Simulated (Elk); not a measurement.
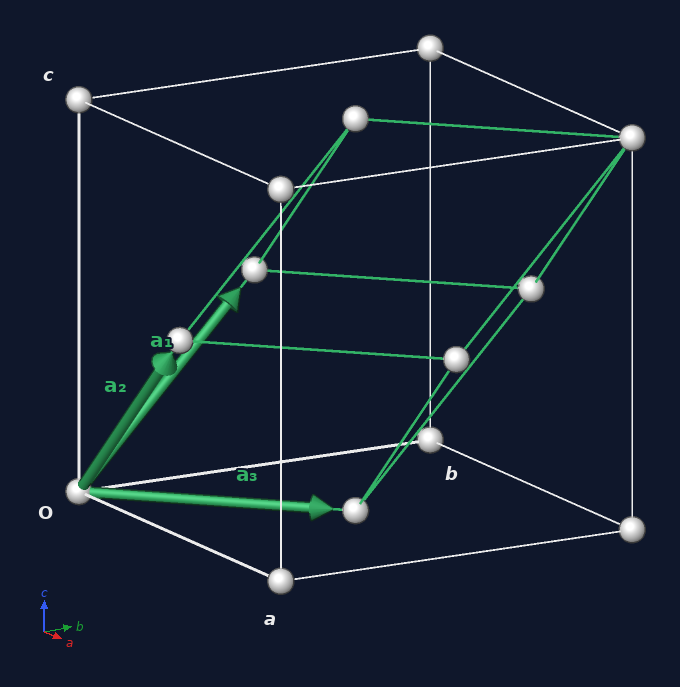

The conventional cell (thin) and a primitive cell (coloured, vectors a₁, a₂, a₃), with the lattice points alone. Crystal: CdS, the input geometry of an electronic-structure calculation (not necessarily at equilibrium). All values are computed from the atomic coordinates in the standard setting (tolerance 0.002 Å).

a = 5.886 Å, b = 5.886 Å, c = 5.886 Å, α = 90.00°, β = 90.00°, γ = 90.00°.

> What is the centring, and how are the primitive vectors built?

F, face-centred cubic, with lattice points at (0, 0, 0), (1/2, 1/2, 0), (1/2, 0, 1/2), (0, 1/2, 1/2). a₁ = 1/2 b + 1/2 c; a₂ = 1/2 a + 1/2 c; a₃ = 1/2 a + 1/2 b.

> Give the primitive cell's size and content.

Edges 4.162, 4.162, 4.162 Å; angles 60.00°, 60.00°, 60.00°; volume 50.98 Å³, 1/4 of the conventional cell; 2 of its 8 atoms.

Time and hardware: the run behind this (2 atoms in its input) took 53 s of wall time on one thread (processor not recorded).
